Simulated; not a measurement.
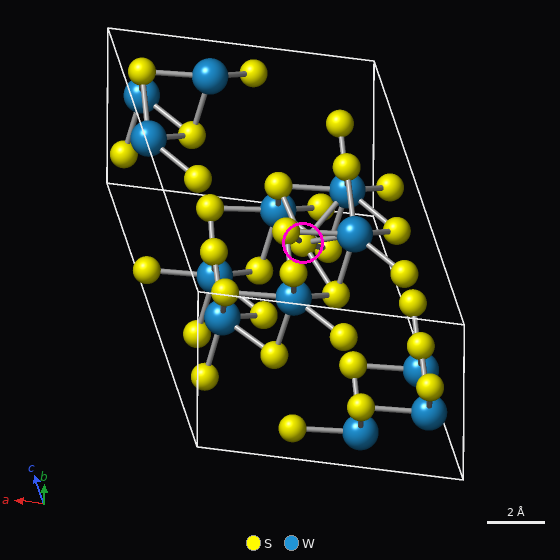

Structure drawing (ball-and-stick), viewed from a general direction. Atoms at the boundary of the supercell (the box) are drawn once for each face, edge or corner they touch. The host is WS₂, in a cell of 39 sites, and the cell carries a charge of +1. A ring marks the defect's site.

What defect is present?

Sulfur on a tungsten site (an antisite). It is bonded to four S and two W (about 2.3 Å to S, 2.6 Å to W). Some metal-metal contacts may not be counted.

The calculation used DFT PBE, scalar-relativistic, plane waves, PAW, with plane waves up to 420 eV, k-point mesh 2×2×2, Gaussian smearing of 0.01 eV, collinear spins.

Is a magnetic moment found?

Yes, a net moment of 0.5 μB per cell in this solution, though bands are partly filled on the k-mesh, so it needn't be a moment of the defect.

The atoms were relaxed in the host's cell with DFT PBE, scalar-relativistic, plane waves, PAW.

The PBE relaxation behind this (39 atoms in its input) needed 3.1 min of wall time on 4 threads of Intel Xeon 6975P-C (Granite Rapids), with a peak memory of 3.7 GiB. The machine was shared, so the time is rough. The program was a development build.
